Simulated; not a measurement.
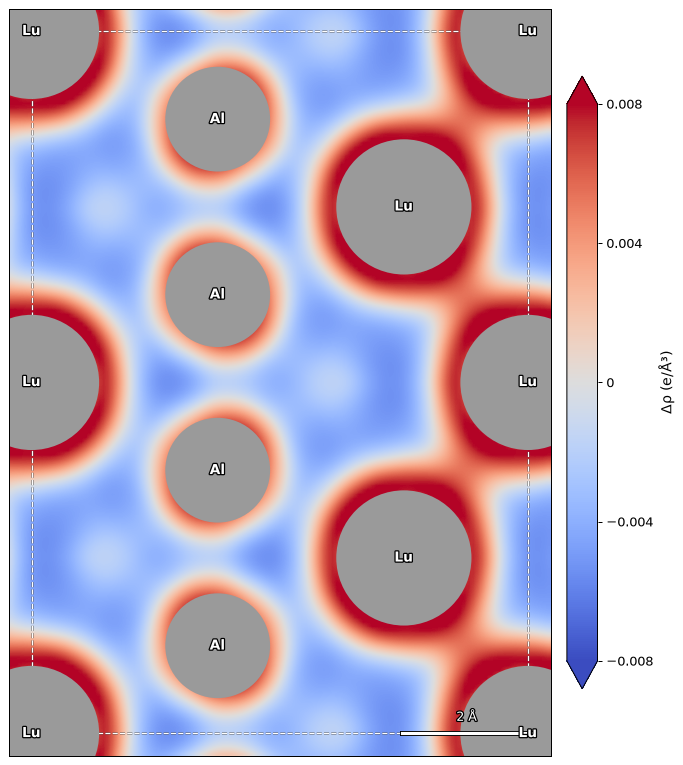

LuAl$_{2}$: difference of two self-consistent densities at the same geometry, ρ(PBEsol) − ρ(r2SCAN), on the (101) plane of the conventional cell. Grey discs cover the cores, where the PAW densities can't be compared. Cores are masked to 1.0 Å (Lu) and 0.8 Å (Al).

Space group Fd-3m. The cell comes from a database of computed structures, not from a measurement.

Both runs: unnamed code, scalar-relativistic, plane waves and PAW, cutoffs of 420 and 500 eV, same k-points and PAW files (made with PBE).

**What differs between the two levels of theory?**

Against r2SCAN, and outside the masked cores, the largest gain lies at the edge of the masked core of Lu, and the largest loss, 0.005 e/Å³, lies 1.6 Å from an aluminium nucleus and 2.1 Å from a lutetium one.
- Bader charges are Lu +1.30 and Al −0.65 e with r2SCAN and Lu +1.10 and Al −0.55 e with PBEsol. Among metals such charges hang on how the charge between the atoms is shared out.
- At this volume the pressure is 0 GPa with r2SCAN and −1 GPa with PBEsol.

Cost: of two timed runs behind this (inputs of 6 atoms), the shorter needed 26 s of wall time and the longer 44 s, on 2 threads of Arm Neoverse N1. The hosts were shared, so the times are rough. The program was a development build.
